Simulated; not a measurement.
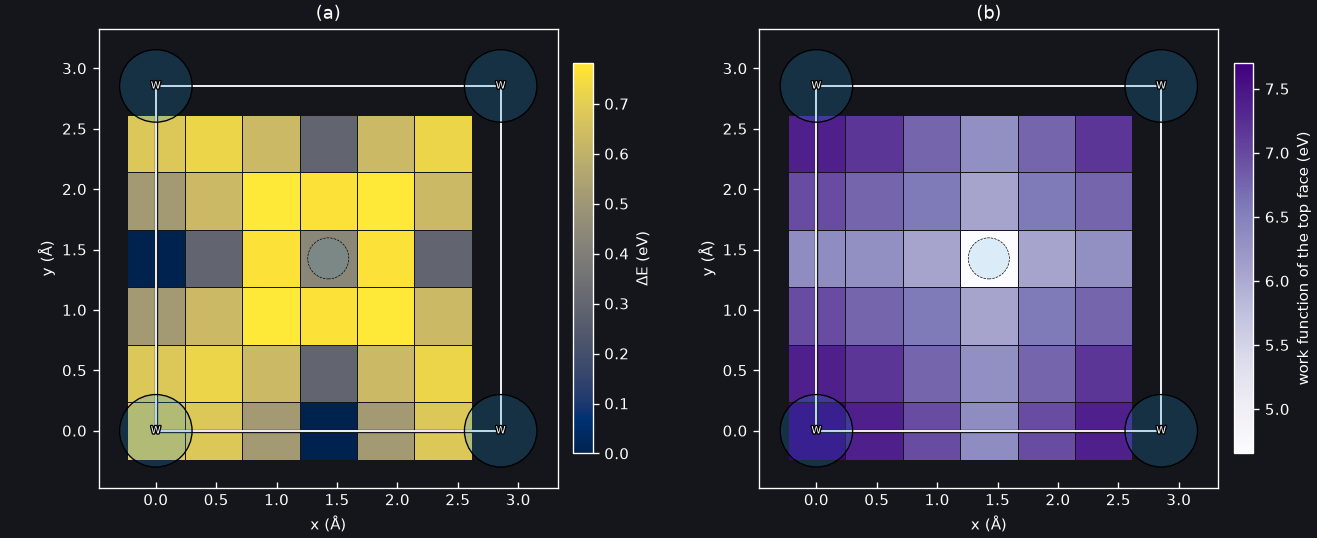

O on a W(100) slab cut from the Fm-3m phase, its upper half relaxed before the scan (3 atoms of substrate and one adsorbate in a 1 × 1 cell). O is moved over the surface cell; relaxed at each place: the height of the adsorbate's atoms; substrate rigid; the origin of the map has the adsorbate above W3. Places are given modulo a cell vector. The map is drawn in real space over the plane of the surface. The scan uses a 6 × 6 grid; 10 points were computed and 26 follow by symmetry. All energies are given in eV relative to the lowest grid point. With one adsorbate in each 1 × 1 cell, its nearest image is 2.9 Å away, so neighbouring adsorbates interact. The runs have no spin polarisation; a magnetic state may lie lower. Level of theory: DFT PBE, scalar-relativistic, plane waves, PAW. Settings: cutoff 420 eV, k-mesh 9×9×1, gaussian smearing 0.1 eV, no spin polarisation.

Panel (a) is the energy; panel (b) is the computed work function of the top face, in eV.

The picture shows one coloured cell a grid point, labelled circles for the atoms of the top layer and small ones for the second layer, the outline of one cell of the plane.

### How does the work function of the top face vary over the map, and what is it at the lowest grid point?

It runs from 4.65 eV at a fourfold hollow over a second-layer W atom, (3/6, 3/6) of the cell vectors to 7.70 eV at the top site over a surface W atom, (0/6, 0/6) of the cell vectors. At the lowest grid point, a bridge site between two W atoms, (0/6, 3/6) of the cell vectors, it is 6.36 eV.

```csv
"second ↓, first →",0/6,1/6,2/6,3/6,4/6,5/6
5/6,7.39,7.18,6.77,6.33,6.77,7.18
4/6,6.98,6.77,6.57,6.08,6.57,6.77
3/6,6.36,6.33,6.08,4.65,6.08,6.33
2/6,6.98,6.77,6.57,6.08,6.57,6.77
1/6,7.39,7.18,6.77,6.33,6.77,7.18
0/6,7.70,7.39,6.98,6.36,6.98,7.39
```

PAW datasets: the set soft_1.

A run of the calculation behind this (4 atoms in its input) took 6.5 min on one thread of AMD EPYC 7R43 (Zen 3). The command was `dft run input.yaml --threads 1 --pin off --max-ram 3072MiB --backend cpu --events-out ev --progress --plain --runs-dir out`. The host was shared with other jobs. The program was a development build.
